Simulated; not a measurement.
**Geometry relaxation of Ge5H2 (part 1 of 3)**

- system: Ge5H2 (slab, 28 atoms in the cell)
- method: DFT LDA, scalar-relativistic, plane waves, PAW, no spin polarisation

The structure derives from an entry of the Crystallography Open Database. The input holds or restrains some coordinates.

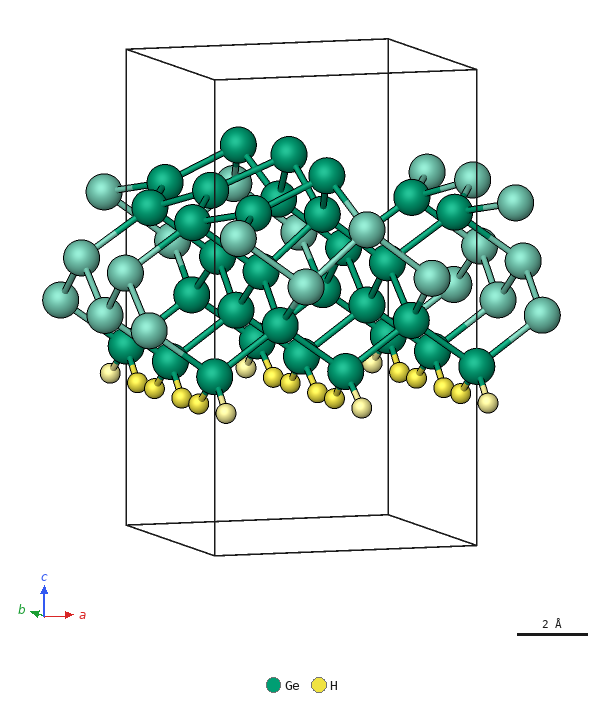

Figure 1. The starting structure (ball-and-stick view of the cell of the calculation, with the vacuum cut short, seen slightly off an axis; neighbours outside the cell are drawn fainter). An atom can appear more than once, as a periodic image.

## Results in brief

| quantity | value |
| --- | --- |
| outcome | converged under the restraints of the input |
| electrons treated | 288 |
| free energy | −84431.7818 eV |
| vacuum level above the Fermi level, top face | 4.82 eV |
| vacuum level above the Fermi level, bottom face | 4.54 eV |
| Fermi energy | 0.147 eV |
| gap on the k-point mesh | 0.55 eV |
| final volume | 1224.90 Å³ |
| vacuum level above the Fermi level (upper face) | 4.82 eV |
| largest force (length of the vector) at the end, held atoms and coordinates included | 1.052 eV/Å |
| hardware | 4 threads of Intel Xeon (Granite Rapids), 16 GiB of memory available, shared host |
| wall time | 59 s (CPU time 3.4 min) |
| peak memory | 3.3 GiB |

## Remarks

Warnings of the run: the exchange-correlation potential is rough where the density is thin.

## The input
```yaml
crystal:
  lattice:
    - [7.9504584305, 0.0, 0.0]
    - [0.0, 7.9504584305, 0.0]
    - [0.0, 0.0, 19.3782629924]
  atoms:
    - { symbol: Ge, position: [0.5, 0.5, 0.253192968] }
    - { symbol: Ge, position: [0.5, 0.0, 0.253192968] }
    - { symbol: Ge, position: [0.0, 0.5, 0.253192968] }
    - { symbol: Ge, position: [0.0, 0.0, 0.253192968] }
    - { symbol: Ge, position: [0.75, 0.5, 0.325720406] }
    - { symbol: Ge, position: [0.75, 0.0, 0.325720406] }
    - { symbol: Ge, position: [0.25, 0.5, 0.325720406] }
    - { symbol: Ge, position: [0.25, 0.0, 0.325720406] }
    - { symbol: Ge, position: [0.7443633924, 0.7477276805, 0.400310856] }
    - { symbol: Ge, position: [0.7443633924, 0.2522723195, 0.400310856] }
    - { symbol: Ge, position: [0.2628600014, 0.7460142879, 0.3948483062] }
    - { symbol: Ge, position: [0.2628600014, 0.2539857121, 0.3948483062] }
    - { symbol: Ge, position: [0.0028413445, 0.7417342355, 0.4715167381] }
    - { symbol: Ge, position: [0.0028413445, 0.2582657645, 0.4715167381] }
    - { symbol: Ge, position: [0.4959074552, 0.7471129565, 0.4765962983] }
    - { symbol: Ge, position: [0.4959074552, 0.2528870435, 0.4765962983] }
    - { symbol: Ge, position: [0.1482581152, 0.0, 0.4951144324] }
    - { symbol: Ge, position: [0.1532043996, 0.5, 0.5062609423] }
    - { symbol: Ge, position: [0.4278612237, 0.0, 0.5468112471] }
    - { symbol: Ge, position: [0.4523235538, 0.5, 0.5551764649] }
    - { symbol: H, position: [0.5090621173, 0.6542935074, 0.2055986752] }
    - { symbol: H, position: [0.5090621173, 0.3457064926, 0.2055986752] }
    - { symbol: H, position: [0.5090621173, 0.1542935074, 0.2055986752] }
    - { symbol: H, position: [0.5090621173, -0.1542935074, 0.2055986752] }
    - { symbol: H, position: [-0.0090621173, 0.3457064926, 0.2055986752] }
    - { symbol: H, position: [-0.0090621173, 0.6542935074, 0.2055986752] }
    - { symbol: H, position: [-0.0090621173, -0.1542935074, 0.2055986752] }
    - { symbol: H, position: [-0.0090621173, 0.1542935074, 0.2055986752] }
basis:
  ecutwfc: 420
kpoints:
  mp_grid: { grid: [3, 3, 1] }
hamiltonian:
  xc: lda
scf:
  occupations: { method: gaussian, width: 0.05 }
output:
  forces: true
  eigenvalues: true
  write_density: true
  write_potential: true
  elf: true
  volumetric_format: npy
relax:
  adjacent_minimum: "off"
  f_tol: 0.03
  max_steps: 30
  constraints:
    - { sites: [0, 1, 2, 3, 4, 5, 6, 7, 20, 21, 22, 23, 24, 25, 26, 27] }
    - { sites: [16, 17], fix: z }
efield:
  axis: 3
  dipole_correction: true
  ramp_width: 0.04
```

Launch command:
```bash
dft run input.yaml --threads 4 --pin off --max-ram 12288MiB --backend cpu --events-out ev --progress --plain --runs-dir out
```

## Log
```
Engine: dft, x86_64-unknown-linux-gnu
Pseudopotentials: kind: paw
Pseudopotential: Ge, paw, valence charge 14, recommended cutoff 420 eV (normal), Ge.paw
Pseudopotential: H, paw, valence charge 1, recommended cutoff 420 eV (normal), H.paw
Functional definition: SPW92
  exchange = slater_x
  correlation = pw_c
Crystal: 28 atoms, lattice volume = 1224.896 Å³
Basis set: ecut = 420 eV, 23905 PW (Γ)
Bands: 173, of which v1, the nominal top of the filled ones, is band 144 counted from 1 (143 counted from 0)
Symmetry: 2 space group operations
Space group: Pm (ITA 6), of the structure as read, at distance tolerance 1.1e-4 Å
k-points: 4 of 9 (time reversal used)
Non-local potential: Ge, projectors of the file, l = 0: 2, l = 1: 2, l = 2: 3, l = 3: 1
Non-local potential: H, projectors of the file, l = 0: 2, l = 1: 1
PAW form: soft (Blöchl's): semilocal exchange-correlation on the pseudo side does not see the compensation charge
PAW frozen core: Ge, regenerated for the run's functional, and the local potential with it (the file was generated under x = pbe(κ = 0.804, μ = 0.2195149727645171), c = pbe(β = 0.06672455060314922))
PAW one-centre angular grid: Ge, 590 points (default); XC on 64 Gauss nodes
PAW one-centre angular grid: H, 110 points (default); XC on 64 Gauss nodes
Initial density: superposition of atomic densities (neutral atoms: chi_scale 0, normalization atom), corrected by the library's trained network
Initial wavefunctions: pseudopotential atomic-orbital guess
Functional: x = slater, c = lda
SCF iter   1: F=—  HF=-84431.882587 eV  |F-HF|=—  |Δ(HF+E_count)|=         —  Δρ=4.88e-3  dr2=7.38e-1  ethr=1.77e-3  p=-0.158 e·Å  D=-2.33e-2 V/Å  ΔV_dip=0.45 eV  dr2_dipole=9.98e-2  V_vac-E_F(+/−)=5.03/4.57 eV  ⟨swp⟩=6.0  Hψ=2531  notcnv=0  defer=35
efield: sawtooth ramp at fractional position 0.8604 (placed from the atoms, in the widest stretch of the axis that holds none; the zero of the levels goes with the place), width 0.0400; the density the first Hamiltonian is built on has a dipole p = -0.158 e·Å; the dipole correction subtracts the counter field D = -2.33e-2 V/Å, which shifts the + side's vacuum level by +0.45 eV against the − side's; the planar-averaged density in the ramp window peaks in size at 4.4e-5 e/Å³
preconditioner: auto → Resta (q_TF=auto, 2.143 Å⁻¹)  ε∞=1.7  [insulator: Δε(μ)=0.555 eV  Ē_g=21.819 eV  σ=0.050 eV  W_gap=1.00  n_scr=200 (ndim 8)  ℏωp=18.0 eV  f_vac=0.572  D(μ)=0.00/eV (n_scr^D=0)  ε∞_Penn≈1.7  vacuum switching on, ρ_ref=3.5e-2 e/Å³]
SCF iter   2: F=—  HF=-84431.999158 eV  |F-HF|=—  |Δ(HF+E_count)|=   1.17e-1  Δρ=3.52e-3  dr2=2.28e0  ethr=2.56e-4  p=0.208 e·Å  D=3.08e-2 V/Å  ΔV_dip=-0.60 eV  dr2_dipole=1.06e0  V_vac-E_F(+/−)=4.43/5.03 eV  ⟨swp⟩=3.0  Hψ=950  notcnv=0  defer=94  recentre
SCF iter   3: F=—  HF=-84431.769278 eV  |F-HF|=—  |Δ(HF+E_count)|=   2.30e-1  Δρ=2.87e-3  dr2=3.20e-1  ethr=2.56e-4  p=-0.184 e·Å  D=-2.72e-2 V/Å  ΔV_dip=0.53 eV  dr2_dipole=1.01e-1  V_vac-E_F(+/−)=4.96/4.43 eV  ⟨swp⟩=4.2  Hψ=977  notcnv=0  defer=94
SCF iter   4: F=—  HF=-84431.718026 eV  |F-HF|=—  |Δ(HF+E_count)|=   5.13e-2  Δρ=9.09e-4  dr2=7.01e-3  ethr=1.11e-4  p=-0.095 e·Å  D=-1.40e-2 V/Å  ΔV_dip=0.27 eV  dr2_dipole=9.44e-6  V_vac-E_F(+/−)=4.82/4.55 eV  ⟨swp⟩=2.2  Hψ=855  notcnv=0  defer=92
SCF iter   5: F=—  HF=-84431.718332 eV  |F-HF|=—  |Δ(HF+E_count)|=   3.06e-4  Δρ=3.14e-4  dr2=1.04e-3  ethr=2.43e-6  p=-0.093 e·Å  D=-1.37e-2 V/Å  ΔV_dip=0.27 eV  dr2_dipole=1.67e-10  V_vac-E_F(+/−)=4.81/4.55 eV  ⟨swp⟩=2.0  Hψ=800  notcnv=0  defer=92
SCF iter   6: F=—  HF=-84431.718499 eV  |F-HF|=—  |Δ(HF+E_count)|=   1.66e-4  Δρ=9.12e-5  dr2=1.07e-4  ethr=3.62e-7  p=-0.092 e·Å  D=-1.37e-2 V/Å  ΔV_dip=0.26 eV  dr2_dipole=5.15e-8  V_vac-E_F(+/−)=4.82/4.56 eV  ⟨swp⟩=2.0  Hψ=742  notcnv=0  defer=92
SCF iter   7: F=-84431.718512 eV  HF=-84431.718518 eV  |F-HF|=6.20e-6  |Δ(HF+E_count)|=   1.97e-5  Δρ=2.63e-5  dr2=1.39e-5  ethr=7.81e-9  p=-0.093 e·Å  D=-1.37e-2 V/Å  ΔV_dip=0.27 eV  dr2_dipole=2.08e-8  V_vac-E_F(+/−)=4.82/4.56 eV  ⟨swp⟩=18.2  Hψ=6421  notcnv=0
SCF 1 converged in 7 iterations: F = -84431.718512 eV  dr2 = 1.39e-5
  greatest PAW one-centre occupation: 0.998 electrons in one spin orbital (limit 2), on the Ge atom at site 17 (counted from 0), in its partial waves of l = 2
relax step   1: F+E_penalty+E_count = -84431.71851213 eV  Δ(F+E_penalty+E_count) = +0.000e0 eV  max|allowed force component| = 7.371e-1 eV/Å  Δτ_max = 0.0000 Å  (7 SCF iters, dr2 threshold 2.25e-5 eV, accepted)
Initial density: handed on by an earlier stage of this run
Initial wavefunctions: those handed on with the density
iter 1 solved again at ethr=6.77e-6 eV; its pass at ethr=3.10e-3 eV (dr2=1.95e-2 eV) is discarded
SCF iter   1: F=—  HF=-84431.782969 eV  |F-HF|=—  |Δ(HF+E_count)|=         —  Δρ=1.38e-3  dr2=2.04e-2  ethr=6.77e-6  p=-0.093 e·Å  D=-1.37e-2 V/Å  ΔV_dip=0.27 eV  dr2_dipole=2.38e-5  V_vac-E_F(+/−)=4.80/4.53 eV  ⟨swp⟩=2.0  Hψ=1914  notcnv=0  defer=92
efield: sawtooth ramp at fractional position 0.8604 (handed on by an earlier solve), width 0.0400; the density the first Hamiltonian is built on has a dipole p = -0.093 e·Å; the dipole correction subtracts the counter field D = -1.37e-2 V/Å, which shifts the + side's vacuum level by +0.27 eV against the − side's; the planar-averaged density in the ramp window peaks in size at 7.3e-6 e/Å³
preconditioner: auto → Resta (q_TF=auto, 2.143 Å⁻¹)  ε∞=1.7  [insulator: Δε(μ)=0.539 eV  Ē_g=21.818 eV  σ=0.050 eV  W_gap=1.00  n_scr=200 (ndim 8)  ℏωp=18.0 eV  f_vac=0.572  D(μ)=0.00/eV (n_scr^D=0)  ε∞_Penn≈1.7  vacuum switching on, ρ_ref=3.5e-2 e/Å³]
SCF iter   2: F=—  HF=-84431.778449 eV  |F-HF|=—  |Δ(HF+E_count)|=   4.52e-3  Δρ=6.67e-4  dr2=4.21e-3  ethr=6.77e-6  p=-0.090 e·Å  D=-1.32e-2 V/Å  ΔV_dip=0.26 eV  dr2_dipole=5.25e-4  V_vac-E_F(+/−)=4.79/4.54 eV  ⟨swp⟩=2.5  Hψ=1162  notcnv=0  defer=92
SCF iter   3: F=—  HF=-84431.778953 eV  |F-HF|=—  |Δ(HF+E_count)|=   5.04e-4  Δρ=3.86e-4  dr2=9.47e-3  ethr=1.46e-6  p=-0.119 e·Å  D=-1.76e-2 V/Å  ΔV_dip=0.34 eV  dr2_dipole=4.35e-3  V_vac-E_F(+/−)=4.83/4.48 eV  ⟨swp⟩=2.0  Hψ=739  notcnv=0  defer=92  recentre
SCF iter   4: F=—  HF=-84431.778286 eV  |F-HF|=—  |Δ(HF+E_count)|=   6.67e-4  Δρ=2.03e-4  dr2=4.19e-3  ethr=1.46e-6  p=-0.085 e·Å  D=-1.25e-2 V/Å  ΔV_dip=0.24 eV  dr2_dipole=2.09e-3  V_vac-E_F(+/−)=4.79/4.55 eV  ⟨swp⟩=2.0  Hψ=763  notcnv=0  defer=92
SCF iter   5: F=—  HF=-84431.777754 eV  |F-HF|=—  |Δ(HF+E_count)|=   5.32e-4  Δρ=7.39e-5  dr2=5.58e-5  ethr=1.46e-6  p=-0.100 e·Å  D=-1.48e-2 V/Å  ΔV_dip=0.29 eV  dr2_dipole=2.73e-6  V_vac-E_F(+/−)=4.81/4.52 eV  ⟨swp⟩=2.0  Hψ=690  notcnv=0  defer=92
SCF iter   6: F=-84431.777747 eV  HF=-84431.777749 eV  |F-HF|=1.68e-6  |Δ(HF+E_count)|=   5.87e-6  Δρ=1.65e-5  dr2=3.93e-6  ethr=1.18e-8  p=-0.100 e·Å  D=-1.48e-2 V/Å  ΔV_dip=0.29 eV  dr2_dipole=1.21e-10  V_vac-E_F(+/−)=4.81/4.52 eV  ⟨swp⟩=19.0  Hψ=6836  notcnv=0
SCF 2 converged in 6 iterations: F = -84431.777747 eV  dr2 = 3.93e-6
  greatest PAW one-centre occupation: 0.998 electrons in one spin orbital (limit 2), on the Ge atom at site 16 (counted from 0), in its partial waves of l = 2
relax step   2: F+E_penalty+E_count = -84431.77774695 eV  Δ(F+E_penalty+E_count) = -5.923e-2 eV  max|allowed force component| = 1.162e-1 eV/Å  Δτ_max = 0.1131 Å  (6 SCF iters, dr2 threshold 3.40e-5 eV, accepted)
SCF iter   1: F=—  HF=-84431.781484 eV  |F-HF|=—  |Δ(HF+E_count)|=         —  Δρ=3.88e-4  dr2=1.44e-3  ethr=4.82e-6  p=-0.100 e·Å  D=-1.48e-2 V/Å  ΔV_dip=0.29 eV  dr2_dipole=2.40e-6  V_vac-E_F(+/−)=4.82/4.53 eV  ⟨swp⟩=3.0  Hψ=1422  notcnv=0  defer=96
efield: sawtooth ramp at fractional position 0.8604 (handed on by an earlier solve), width 0.0400; the density the first Hamiltonian is built on has a dipole p = -0.100 e·Å; the dipole correction subtracts the counter field D = -1.48e-2 V/Å, which shifts the + side's vacuum level by +0.29 eV against the − side's; the planar-averaged density in the ramp window peaks in size at 6.7e-6 e/Å³
preconditioner: auto → Resta (q_TF=auto, 2.143 Å⁻¹)  ε∞=1.7  [insulator: Δε(μ)=0.545 eV  Ē_g=21.803 eV  σ=0.050 eV  W_gap=1.00  n_scr=200 (ndim 8)  ℏωp=18.0 eV  f_vac=0.571  D(μ)=0.00/eV (n_scr^D=0)  ε∞_Penn≈1.7  vacuum switching on, ρ_ref=3.4e-2 e/Å³]
SCF iter   2: F=—  HF=-84431.781187 eV  |F-HF|=—  |Δ(HF+E_count)|=   2.97e-4  Δρ=1.88e-4  dr2=3.70e-4  ethr=5.02e-7  p=-0.102 e·Å  D=-1.50e-2 V/Å  ΔV_dip=0.29 eV  dr2_dipole=2.76e-5  V_vac-E_F(+/−)=4.83/4.53 eV  ⟨swp⟩=2.0  Hψ=928  notcnv=0  defer=96
SCF iter   3: F=—  HF=-84431.781213 eV  |F-HF|=—  |Δ(HF+E_count)|=   2.62e-5  Δρ=1.09e-4  dr2=6.97e-4  ethr=1.28e-7  p=-0.094 e·Å  D=-1.39e-2 V/Å  ΔV_dip=0.27 eV  dr2_dipole=2.70e-4  V_vac-E_F(+/−)=4.81/4.54 eV  ⟨swp⟩=2.0  Hψ=1172  notcnv=0  defer=96  recentre
SCF iter   4: F=—  HF=-84431.781166 eV  |F-HF|=—  |Δ(HF+E_count)|=   4.76e-5  Δρ=5.28e-5  dr2=4.65e-4  ethr=1.28e-7  p=-0.104 e·Å  D=-1.54e-2 V/Å  ΔV_dip=0.30 eV  dr2_dipole=2.37e-4  V_vac-E_F(+/−)=4.82/4.53 eV  ⟨swp⟩=2.0  Hψ=714  notcnv=0  defer=96
SCF iter   5: F=—  HF=-84431.781111 eV  |F-HF|=—  |Δ(HF+E_count)|=   5.51e-5  Δρ=1.90e-5  dr2=3.61e-6  ethr=1.28e-7  p=-0.099 e·Å  D=-1.46e-2 V/Å  ΔV_dip=0.28 eV  dr2_dipole=1.76e-7  V_vac-E_F(+/−)=4.82/4.54 eV  ⟨swp⟩=2.0  Hψ=682  notcnv=0  defer=96
SCF iter   6: F=—  HF=-84431.781351 eV  |F-HF|=—  |Δ(HF+E_count)|=   2.40e-4  Δρ=5.74e-6  dr2=4.58e-7  ethr=1.25e-9  p=-0.099 e·Å  D=-1.46e-2 V/Å  ΔV_dip=0.28 eV  dr2_dipole=2.65e-9  V_vac-E_F(+/−)=4.82/4.54 eV  ⟨swp⟩=2.0  Hψ=765  notcnv=0  defer=96
SCF iter   7: F=-84431.781351 eV  HF=-84431.781351 eV  |F-HF|=3.73e-8  |Δ(HF+E_count)|=   3.96e-8  Δρ=2.15e-6  dr2=7.14e-8  ethr=3.47e-11  p=-0.099 e·Å  D=-1.46e-2 V/Å  ΔV_dip=0.28 eV  dr2_dipole=2.94e-10  V_vac-E_F(+/−)=4.82/4.54 eV  ⟨swp⟩=15.5  Hψ=5245  notcnv=0
SCF 3 converged in 7 iterations: F = -84431.781351 eV  dr2 = 7.14e-8
relax step   3: F+E_penalty+E_count = -84431.78135080 eV  Δ(F+E_penalty+E_count) = -3.604e-3 eV  max|allowed force component| = 4.046e-2 eV/Å  Δτ_max = 0.0214 Å  (7 SCF iters, accepted)
SCF iter   1: F=—  HF=-84431.781626 eV  |F-HF|=—  |Δ(HF+E_count)|=         —  Δρ=1.35e-4  dr2=1.93e-4  ethr=7.82e-7  p=-0.099 e·Å  D=-1.46e-2 V/Å  ΔV_dip=0.28 eV  dr2_dipole=4.99e-7  V_vac-E_F(+/−)=4.82/4.54 eV  ⟨swp⟩=2.8  Hψ=1030  notcnv=0  defer=96
efield: sawtooth ramp at fractional position 0.8604 (handed on by an earlier solve), width 0.0400; the density the first Hamiltonian is built on has a dipole p = -0.099 e·Å; the dipole correction subtracts the counter field D = -1.46e-2 V/Å, which shifts the + side's vacuum level by +0.28 eV against the − side's; the planar-averaged density in the ramp window peaks in size at 7.2e-6 e/Å³
preconditioner: auto → Resta (q_TF=auto, 2.143 Å⁻¹)  ε∞=1.7  [insulator: Δε(μ)=0.547 eV  Ē_g=21.803 eV  σ=0.050 eV  W_gap=1.00  n_scr=200 (ndim 8)  ℏωp=18.0 eV  f_vac=0.571  D(μ)=0.00/eV (n_scr^D=0)  ε∞_Penn≈1.7  vacuum switching on, ρ_ref=3.4e-2 e/Å³]
SCF iter   2: F=—  HF=-84431.781595 eV  |F-HF|=—  |Δ(HF+E_count)|=   3.11e-5  Δρ=6.48e-5  dr2=4.40e-5  ethr=6.70e-8  p=-0.100 e·Å  D=-1.47e-2 V/Å  ΔV_dip=0.29 eV  dr2_dipole=4.23e-6  V_vac-E_F(+/−)=4.82/4.54 eV  ⟨swp⟩=2.0  Hψ=920  notcnv=0  defer=96
SCF iter   3: F=—  HF=-84431.781838 eV  |F-HF|=—  |Δ(HF+E_count)|=   2.43e-4  Δρ=3.64e-5  dr2=8.34e-5  ethr=1.53e-8  p=-0.097 e·Å  D=-1.43e-2 V/Å  ΔV_dip=0.28 eV  dr2_dipole=3.64e-5  V_vac-E_F(+/−)=4.82/4.54 eV  ⟨swp⟩=3.0  Hψ=1172  notcnv=0  defer=96  recentre
SCF iter   4: F=—  HF=-84431.781833 eV  |F-HF|=—  |Δ(HF+E_count)|=   4.81e-6  Δρ=2.21e-5  dr2=4.73e-5  ethr=1.53e-8  p=-0.100 e·Å  D=-1.48e-2 V/Å  ΔV_dip=0.29 eV  dr2_dipole=2.34e-5  V_vac-E_F(+/−)=4.82/4.53 eV  ⟨swp⟩=2.0  Hψ=710  notcnv=0  defer=96
SCF iter   5: F=—  HF=-84431.781827 eV  |F-HF|=—  |Δ(HF+E_count)|=   5.86e-6  Δρ=7.24e-6  dr2=5.72e-7  ethr=1.53e-8  p=-0.099 e·Å  D=-1.46e-2 V/Å  ΔV_dip=0.28 eV  dr2_dipole=3.52e-8  V_vac-E_F(+/−)=4.82/4.54 eV  ⟨swp⟩=2.0  Hψ=681  notcnv=0  defer=96
SCF iter   6: F=-84431.781827 eV  HF=-84431.781827 eV  |F-HF|=2.23e-8  |Δ(HF+E_count)|=   6.33e-8  Δρ=1.97e-6  dr2=5.10e-8  ethr=3.47e-11  p=-0.099 e·Å  D=-1.46e-2 V/Å  ΔV_dip=0.28 eV  dr2_dipole=2.65e-10  V_vac-E_F(+/−)=4.82/4.54 eV  ⟨swp⟩=12.8  Hψ=5243  notcnv=0
SCF 4 converged in 6 iterations: F = -84431.781827 eV  dr2 = 5.10e-8
relax step   4: F+E_penalty+E_count = -84431.78182689 eV  Δ(F+E_penalty+E_count) = -4.761e-4 eV  max|allowed force component| = 8.035e-3 eV/Å  Δτ_max = 0.0077 Å  (6 SCF iters, accepted)
```
